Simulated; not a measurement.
# Single-point calculation, with input and output: Al63As (part 2 of 2)

Al63As (defect cell, 64 atoms in the cell); DFT PBE, scalar-relativistic, plane waves, PAW, spin-polarised; cutoff 420 eV, 2×2×2 k-mesh, Gaussian smearing of 0.05 eV, collinear spins. The structure derives from a Materials Project entry.

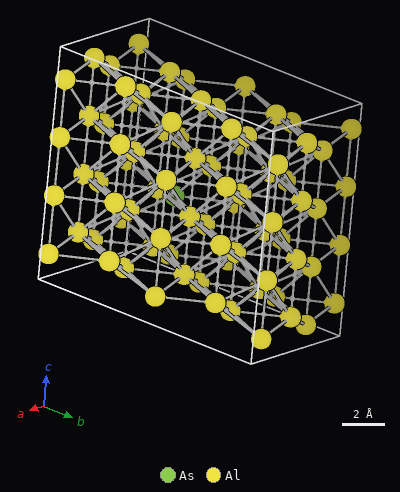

**Figure 1.** The structure (ball-and-stick view of the cell of the calculation, seen slightly off an axis). An atom can appear more than once, as a periodic image.

Output, continued:
```
--- Forces (eV/Å), atoms counted from 1 ---
  atom   1  As     0.00020592     0.00654694    -0.00228204
  atom   2  Al     0.00147870     0.00433102     0.00498896
  atom   3  Al     0.00209983     0.00910399    -0.00488797
  atom   4  Al     0.00471969    -0.00053661    -0.00509796
  atom   5  Al    -0.00005152    -0.03438462    -0.01461957
  atom   6  Al    -0.03456607    -0.01993813    -0.02023483
  atom   7  Al    -0.00337108     0.01281755    -0.00591351
  atom   8  Al     0.00763193    -0.02272740     0.03232880
  atom   9  Al     0.00508578    -0.00993984    -0.00112135
  atom  10  Al    -0.00079771    -0.01483523     0.00962603
  atom  11  Al    -0.00663156    -0.00291684     0.00735203
  atom  12  Al    -0.02660931     0.00958851     0.02007247
  atom  13  Al     0.02617538     0.01561525     0.00309650
  atom  14  Al    -0.02302152    -0.00924767     0.00427667
  atom  15  Al     0.01830314    -0.01414356    -0.00438891
  atom  16  Al     0.00289519    -0.00373632    -0.00100936
  atom  17  Al     0.01182455    -0.01494937    -0.00294302
  atom  18  Al     0.01714338     0.02172788     0.00870287
  atom  19  Al     0.02220567     0.01533271    -0.00937697
  atom  20  Al     0.01390865    -0.00001794     0.00582635
  atom  21  Al     0.01104120    -0.03613349    -0.00590370
  atom  22  Al    -0.02157838    -0.00251812    -0.00775215
  atom  23  Al    -0.01765971    -0.00756676     0.00542131
  atom  24  Al     0.00125825     0.02251031     0.01239978
  atom  25  Al     0.00808893     0.00817173    -0.00230521
  atom  26  Al    -0.00608655     0.01316197     0.01986848
  atom  27  Al    -0.00423671    -0.01491028     0.01377128
  atom  28  Al    -0.00527057     0.01442785     0.00676910
  atom  29  Al    -0.00588358     0.00609480     0.01359929
  atom  30  Al    -0.00673231     0.00110456     0.00585258
  atom  31  Al    -0.01536870     0.01713450     0.00219360
  atom  32  Al     0.02725065     0.02069833    -0.00658330
  atom  33  Al     0.01141130    -0.01554898     0.01006811
  atom  34  Al    -0.02728413     0.00701409     0.00404308
  atom  35  Al    -0.00579864     0.02764433     0.01774747
  atom  36  Al    -0.02656123     0.01243585     0.00443287
  atom  37  Al     0.01760171    -0.00134107    -0.01077129
  atom  38  Al     0.01884390    -0.01070304    -0.01179086
  atom  39  Al    -0.00815765     0.01161526     0.00206380
  atom  40  Al    -0.00145983     0.00692194    -0.01616679
  atom  41  Al    -0.01577601     0.00745520    -0.00816701
  atom  42  Al     0.04811035    -0.04336697     0.00915389
  atom  43  Al     0.00502367     0.00195624    -0.00636822
  atom  44  Al     0.00393857    -0.00647298    -0.00862145
  atom  45  Al    -0.00378562    -0.01810283     0.00122028
  atom  46  Al    -0.00837113     0.00727922    -0.01661969
  atom  47  Al    -0.01159069    -0.01762633     0.01936337
  atom  48  Al     0.01502461     0.00351623     0.01238286
  atom  49  Al    -0.02479590    -0.00857244     0.00003372
  atom  50  Al     0.01795169     0.00428263    -0.02224309
  atom  51  Al     0.01957475     0.01774189     0.00764432
  atom  52  Al    -0.01682832     0.01413182     0.00421692
  atom  53  Al    -0.00546639    -0.04317015     0.00318106
  atom  54  Al     0.00596967    -0.00213626     0.00346718
  atom  55  Al    -0.03908109     0.01880917    -0.03481641
  atom  56  Al    -0.01652664     0.03099887     0.00466977
  atom  57  Al     0.00320069    -0.00235306    -0.02711101
  atom  58  Al     0.00835534     0.00484211    -0.01071510
  atom  59  Al     0.02121936     0.00401057     0.00502144
  atom  60  Al    -0.01051035    -0.01321970    -0.01681087
  atom  61  Al    -0.00298675     0.00739601    -0.00685566
  atom  62  Al     0.00392704     0.00763191     0.00081533
  atom  63  Al     0.03665269     0.00215497    -0.01057754
  atom  64  Al    -0.01527695    -0.00509007     0.01638298
  max |Σ_I F_I| component: 4.32e-7 eV/Å
--- Band table (eV; the first three rows and the last of 16) ---
  k-point 0 ↑: bands = ["-28.1598", "-28.1596", "-28.1550", "-28.1550", "-28.1526", "-4.2888", "-2.8953", "-1.5892", "-1.5816", "-1.5810", "-1.4385", "-1.2294", "-1.2104", "-1.2062", "-1.1929", "-1.1902", "-1.1871", "-1.1750", "-0.3792", "-0.0740", "-0.0709", "-0.0213", "0.6920", "1.3943", "1.5225", "1.6700", "1.7092", "1.7318", "1.8210", "1.8299", "1.8404", "1.8418", "1.8502", "1.8529", "1.8597", "1.8609", "1.8679", "1.8723", "1.8852", "1.8854", "2.5860", "2.7565", "2.8511", "2.8935", "2.9177", "2.9263", "2.9406", "2.9737", "2.9785", "2.9930", "3.0187", "3.0662", "3.9214", "3.9635", "3.9740", "4.0240", "4.1400", "4.1451", "4.1962", "4.3474", "4.4272", "4.5122", "4.5803", "4.6483", "4.7038", "4.7187", "4.7765", "4.7868", "4.8064", "4.8082", "4.8190", "4.8520", "4.8556", "4.8594", "4.8625", "4.8714", "6.4518", "6.6299", "6.9378", "7.1020", "7.1734", "7.2680", "7.4315", "7.4731", "7.5604", "7.5614", "7.7181", "7.7245", "7.7346", "7.7386", "7.7443", "7.7501", "7.7530", "7.7557", "7.7567", "7.7592", "7.7634", "7.7681", "7.7892", "7.8037", "7.8098", "7.8136", "7.8207", "7.8291", "7.8331", "7.8383", "8.1111", "8.2586", "8.3511", "8.3752", "8.4754", "8.4909", "8.5260", "8.5288", "8.5333", "8.5465", "8.5544", "8.5711", "8.9724", "9.1737", "9.2520", "9.2860", "9.2948", "9.3121", "9.3293", "9.3358", "9.3819", "9.4067", "9.8675", "9.9123", "9.9625", "10.0847", "10.0891", "10.1226", "10.1301", "10.1472", "10.1940", "10.2742", "10.3530", "10.3732", "10.5156", "10.5622", "10.6804", "10.7334", "10.7745", "10.7870", "10.7924", "10.8022", "10.8172", "10.8218", "10.8238", "10.8290", "10.8457", "10.8629", "10.8662", "10.8729", "11.1420", "11.1561", "11.2134", "11.2151", "11.4190", "11.6044", "11.6428", "11.6630", "11.6710", "11.6857", "11.7132"]
  k-point 1 ↑: bands = ["-28.1598", "-28.1596", "-28.1550", "-28.1550", "-28.1526", "-4.2754", "-2.7332", "-2.4474", "-1.5945", "-1.5820", "-1.5802", "-1.3970", "-1.2118", "-1.1930", "-1.1781", "-0.6638", "-0.0994", "-0.0984", "-0.0584", "-0.0557", "-0.0434", "-0.0322", "-0.0264", "0.2620", "0.3154", "0.9629", "1.4180", "1.4215", "1.4968", "1.6231", "1.7317", "1.7532", "1.8206", "1.8532", "1.8540", "1.8567", "1.8658", "2.4935", "2.7975", "2.8334", "2.8788", "2.9678", "2.9842", "2.9979", "3.0131", "3.1298", "3.1408", "3.2442", "3.2511", "3.2983", "3.3102", "3.3316", "3.3369", "3.3378", "3.3425", "3.4199", "3.4855", "4.1103", "4.2376", "4.3347", "4.3714", "4.3728", "4.4614", "4.4695", "4.4770", "4.6701", "4.7121", "4.7464", "4.7909", "5.6068", "5.7485", "5.8811", "6.1254", "6.1837", "6.2663", "6.3723", "6.3768", "6.3866", "6.3877", "6.3892", "6.4018", "6.6966", "6.7222", "6.8369", "6.8986", "6.9116", "6.9262", "7.1762", "7.1865", "7.3366", "7.3409", "7.4104", "7.4510", "7.4989", "7.5107", "7.5394", "7.6372", "7.6597", "7.7213", "7.7927", "7.7963", "7.8104", "7.8139", "7.8149", "7.8177", "7.8202", "7.8270", "7.9623", "8.0303", "8.0484", "8.0578", "8.3020", "8.3884", "8.4267", "8.4650", "8.4799", "8.4822", "8.5039", "8.5045", "8.9981", "9.1332", "9.1643", "9.2768", "9.2803", "9.2846", "9.2880", "9.2932", "9.9009", "10.1120", "10.1259", "10.1510", "10.2016", "10.2261", "10.2357", "10.3605", "10.4754", "10.5995", "10.6430", "10.6550", "10.7780", "10.8313", "10.8517", "10.8581", "11.0188", "11.0769", "11.3659", "11.3754", "11.3907", "11.3924", "11.4049", "11.4201", "11.4258", "11.5548", "11.5970", "11.6216", "11.6982", "11.9316", "11.9668", "12.0464", "12.0507", "12.0726", "12.0940", "12.0967", "12.1008", "12.1256", "12.2079", "12.2329"]
  k-point 2 ↑: bands = ["-28.1598", "-28.1596", "-28.1550", "-28.1550", "-28.1526", "-4.2709", "-2.6405", "-2.4149", "-1.8849", "-1.8675", "-1.8610", "-1.4437", "-1.1133", "-0.8647", "-0.3680", "-0.3586", "-0.3421", "-0.3307", "-0.3175", "0.0366", "0.3557", "0.3682", "0.4291", "0.4351", "0.4372", "0.4403", "0.4472", "1.0333", "1.1443", "1.4820", "1.7608", "1.8574", "1.9069", "1.9395", "1.9417", "1.9477", "1.9485", "1.9570", "1.9633", "2.4567", "2.5685", "2.6061", "2.6414", "2.6845", "2.6911", "2.6989", "2.7079", "3.6923", "3.8798", "3.8877", "4.0206", "4.1200", "4.1314", "4.1446", "4.1531", "4.1617", "4.1815", "4.1893", "4.2150", "4.5782", "4.6406", "4.7084", "4.7769", "4.8183", "4.8406", "4.8464", "4.8549", "4.8621", "4.8802", "4.9221", "4.9342", "5.4702", "5.5760", "5.7029", "5.7178", "5.7269", "5.7911", "6.1695", "6.2599", "6.3249", "6.3761", "6.4083", "6.4591", "6.4766", "6.5107", "6.5272", "6.5365", "6.7745", "6.9239", "6.9514", "6.9793", "7.0034", "7.0570", "7.0894", "7.1088", "7.1413", "7.1648", "7.1811", "7.1854", "7.8288", "7.8730", "8.0402", "8.0496", "8.3665", "8.4262", "8.4550", "8.5202", "8.6059", "8.6090", "8.6373", "8.6790", "8.7675", "8.7828", "8.7863", "8.8175", "8.9067", "8.9143", "8.9825", "8.9917", "9.1357", "9.1936", "9.2321", "9.2354", "9.2719", "9.2785", "9.3957", "9.3982", "9.4995", "9.5173", "9.5505", "9.5826", "10.2143", "10.3135", "10.3687", "10.4256", "10.6510", "10.7246", "10.8190", "10.8979", "10.9079", "10.9739", "11.0027", "11.0390", "11.0425", "11.0626", "11.0733", "11.0801", "11.2738", "11.3358", "11.3719", "11.4338", "11.4413", "11.4443", "11.4541", "11.4726", "11.5044", "11.5793", "11.7497", "11.8338", "12.0907", "12.2811", "12.3098", "12.3477", "12.4670", "12.4762", "12.4800", "12.4971"]
  k-point 7 ↓: bands = ["-28.1598", "-28.1596", "-28.1550", "-28.1550", "-28.1526", "-4.2664", "-2.3660", "-2.3492", "-2.3402", "-2.0952", "-1.9744", "-1.4278", "-0.4709", "-0.4481", "-0.4441", "-0.4420", "-0.4266", "-0.4182", "-0.4150", "0.1182", "0.6344", "0.6563", "0.7030", "0.7072", "0.7224", "0.7237", "0.7447", "0.9288", "1.0263", "1.0495", "1.0530", "1.0908", "1.0956", "1.1156", "1.1190", "1.9290", "2.0090", "2.1941", "2.2071", "2.2087", "2.2272", "2.2282", "2.2292", "3.3330", "3.5324", "3.5957", "3.7349", "3.8141", "3.9341", "3.9527", "4.0076", "4.0588", "4.0658", "4.1163", "4.2065", "4.4930", "4.6657", "4.7398", "4.7779", "4.8301", "4.8445", "4.8493", "4.8515", "4.8660", "5.0938", "5.1433", "5.1760", "5.1882", "5.3775", "5.4041", "5.4204", "5.4390", "5.5017", "5.5860", "5.5891", "5.5968", "5.6160", "5.6171", "5.6197", "5.6229", "5.6571", "5.6671", "5.6821", "5.8608", "5.8937", "5.9581", "5.9620", "6.5513", "6.5656", "6.5899", "6.6969", "6.6985", "6.7104", "6.7161", "6.7263", "6.8088", "6.9321", "7.8343", "7.9403", "7.9934", "8.0143", "8.1319", "8.1447", "8.1655", "8.1679", "8.4242", "8.4404", "8.6386", "8.6519", "8.6587", "8.6656", "8.6691", "8.6729", "9.0202", "9.0636", "9.2364", "9.2752", "9.4449", "9.4612", "9.5013", "9.6161", "9.6342", "9.6748", "9.8703", "9.8937", "9.9008", "9.9036", "9.9113", "9.9287", "10.0149", "10.0478", "10.0593", "10.1036", "10.3338", "10.3918", "10.5137", "10.5192", "10.5572", "10.6310", "10.6532", "10.6611", "10.6755", "10.6762", "10.6867", "10.8824", "11.0919", "11.1648", "11.2207", "11.2417", "11.2627", "11.3559", "11.3733", "11.4120", "11.4949", "11.5499", "11.5586", "11.6257", "11.6332", "11.6375", "11.6650", "11.6773", "12.0773", "12.1714", "12.2671", "12.2738", "12.2970", "12.3043"]
--- Löwdin populations: 64 sites ---
  site symbol       q [e]    m [muB]
     0     As     15.0156     0.0000
     1     Al      2.9578     0.0000
     2     Al      2.9519     0.0000
     3     Al      2.9576     0.0000
     4     Al      2.9508     0.0000
     5     Al      2.9528    -0.0000
     6     Al      2.9574     0.0000
     7     Al      2.9452     0.0000
     8     Al      2.9296    -0.0000
     9     Al      2.9455     0.0000
    10     Al      2.9556    -0.0000
    11     Al      2.9529     0.0000
    12     Al      2.9492    -0.0000
    13     Al      2.9530     0.0000
    14     Al      2.9553     0.0000
    15     Al      2.9522     0.0000
    16     Al      2.9560     0.0000
    17     Al      2.9502    -0.0000
    18     Al      2.9519     0.0000
    19     Al      2.9468     0.0000
    20     Al      2.9514     0.0000
    21     Al      2.9498    -0.0000
    22     Al      2.9567    -0.0000
    23     Al      2.9567     0.0000
    24     Al      2.9529    -0.0000
    25     Al      2.9530     0.0000
    26     Al      2.9493    -0.0000
    27     Al      2.9529     0.0000
    28     Al      2.9547    -0.0000
    29     Al      2.9526     0.0000
    30     Al      2.9504    -0.0000
    31     Al      2.9518     0.0000
    32     Al      2.9480     0.0000
    33     Al      2.9580     0.0000
    34     Al      2.9584     0.0000
    35     Al      2.9497     0.0000
    36     Al      2.9484     0.0000
    37     Al      2.9493     0.0000
    38     Al      2.9530     0.0000
    39     Al      2.9565     0.0000
    40     Al      2.9570     0.0000
    41     Al      2.9493     0.0000
    42     Al      2.9525     0.0000
    43     Al      2.9525     0.0000
    44     Al      2.9522     0.0000
    45     Al      2.9516     0.0000
    46     Al      2.9527     0.0000
    47     Al      2.9515     0.0000
    48     Al      2.9521     0.0000
    49     Al      2.9502     0.0000
    50     Al      2.9568     0.0000
    51     Al      2.9500     0.0000
    52     Al      2.9569     0.0000
    53     Al      2.9569     0.0000
    54     Al      2.9528     0.0000
    55     Al      2.9541     0.0000
    56     Al      2.9534     0.0000
    57     Al      2.9533     0.0000
    58     Al      2.9535     0.0000
    59     Al      2.9518     0.0000
    60     Al      2.9512     0.0000
    61     Al      2.9529     0.0000
    62     Al      2.9564     0.0000
    63     Al      2.9501     0.0000
  spilling = 0.014642 (of n_electrons = 204.000000)
--- Bader charges: 64 sites ---
  site symbol  charge [e]  shift [e]    m [muB]
     0     As     -1.2766     0.0046     0.0000
     1     Al     -0.0110     0.0000     0.0000
     2     Al      0.0166     0.0000     0.0000
     3     Al     -0.0105     0.0000     0.0000
     4     Al      0.0035     0.0000     0.0000
     5     Al      0.1011     0.0006     0.0000
     6     Al      0.0048     0.0000     0.0000
     7     Al      0.0227     0.0000     0.0000
     8     Al      0.0534     0.0000     0.0000
     9     Al      0.0215     0.0000     0.0000
    10     Al      0.0835     0.0005     0.0000
    11     Al      0.0006     0.0000     0.0000
    12     Al      0.0119     0.0000     0.0000
    13     Al      0.0004     0.0000     0.0000
    14     Al      0.0144     0.0000     0.0000
    15     Al      0.0070     0.0000     0.0000
    16     Al      0.0130     0.0000     0.0000
    17     Al      0.1183     0.0006     0.0000
    18     Al      0.0024     0.0000     0.0000
    19     Al      0.0192     0.0000     0.0000
    20     Al      0.0035     0.0000     0.0000
    21     Al      0.0137     0.0000     0.0000
    22     Al      0.0880     0.0005     0.0000
    23     Al      0.0069     0.0000     0.0000
    24     Al      0.1061     0.0006     0.0000
    25     Al      0.0006     0.0000     0.0000
    26     Al      0.0115     0.0000     0.0000
    27     Al      0.0002     0.0000     0.0000
    28     Al      0.0934     0.0005     0.0000
    29     Al      0.0074     0.0000     0.0000
    30     Al      0.0111     0.0000     0.0000
    31     Al      0.0020     0.0000     0.0000
    32     Al      0.0647     0.0002     0.0000
    33     Al     -0.0009     0.0000     0.0000
    34     Al     -0.0019     0.0000     0.0000
    35     Al      0.0052     0.0000     0.0000
    36     Al      0.0674     0.0002     0.0000
    37     Al      0.0625     0.0002     0.0000
    38     Al      0.0157     0.0000     0.0000
    39     Al     -0.0064     0.0000     0.0000
    40     Al     -0.0073     0.0000     0.0000
    41     Al      0.0543     0.0001     0.0000
    42     Al      0.0064     0.0000     0.0000
    43     Al      0.0066     0.0000     0.0000
    44     Al      0.0072     0.0000     0.0000
    45     Al      0.0089     0.0000     0.0000
    46     Al      0.0039     0.0000     0.0000
    47     Al      0.0041     0.0000     0.0000
    48     Al      0.0024     0.0000     0.0000
    49     Al      0.0590     0.0002     0.0000
    50     Al     -0.0089     0.0000     0.0000
    51     Al      0.0045     0.0000     0.0000
    52     Al     -0.0071     0.0000     0.0000
    53     Al     -0.0073     0.0000     0.0000
    54     Al      0.0159     0.0000     0.0000
    55     Al      0.0124     0.0000     0.0000
    56     Al      0.0135     0.0000     0.0000
    57     Al      0.0058     0.0000     0.0000
    58     Al      0.0054     0.0000     0.0000
    59     Al      0.0079     0.0000     0.0000
    60     Al      0.0091     0.0000     0.0000
    61     Al      0.0030     0.0000     0.0000
    62     Al     -0.0070     0.0000     0.0000
    63     Al      0.0608     0.0002     0.0000
  estimated error of the sums over rays = 8.2e-4 e
```

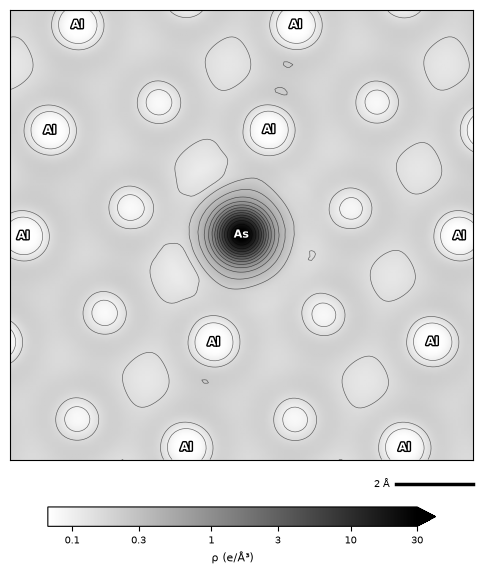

**Figure 2.** Valence pseudo-density on the (101̄) plane of the calculation cell. The section cuts through As and Al sites. Al–Al (2.81 Å): ρ is about 0.21 e/Å³ halfway. Al–As (2.80 Å): the density is about 0.25 e/Å³ at the midpoint. Al–Al (2.82 Å): the density is about 0.21 e/Å³ at the midpoint. Al–As (2.86 Å): the density is about 0.22 e/Å³ at the midpoint. Away from the nuclei the density in this plane falls to 0.11 e/Å³ at its lowest. The plotted fields are those of the smooth pseudo-waves, so they aren't physical inside the PAW spheres.

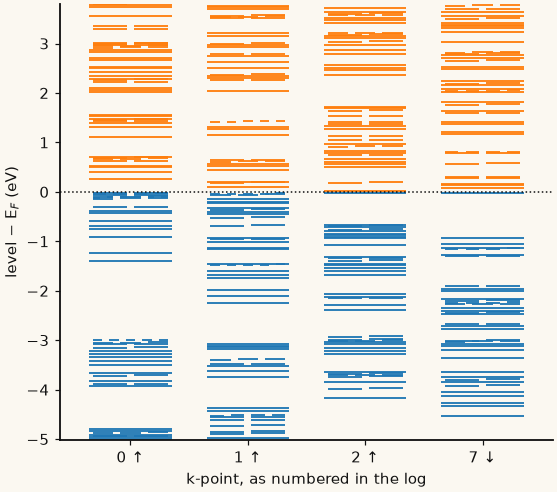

**Figure 3.** Kohn–Sham levels near the Fermi level (dotted) at the few k-points that the log prints; levels within 0.02 eV of each other stand side by side. The system is metallic on the full mesh.

Key numbers:

```csv
quantity,value
outcome,converged
electrons treated,204
free energy,−38715.4131 eV
Fermi energy,7.858 eV
gap on the k-point mesh,none (metallic)
net moment of the cell,0.00 μB
integrated absolute moment,0.00 μB
largest force (length of the vector),0.065 eV/Å
hardware,"4 threads of Arm Neoverse V2, 24 GiB of memory available, shared host"
wall time,4.4 min (CPU time 18 min)
peak memory,5.3 GiB
```

Notes:

The program warns: starting moments were lost or changed.
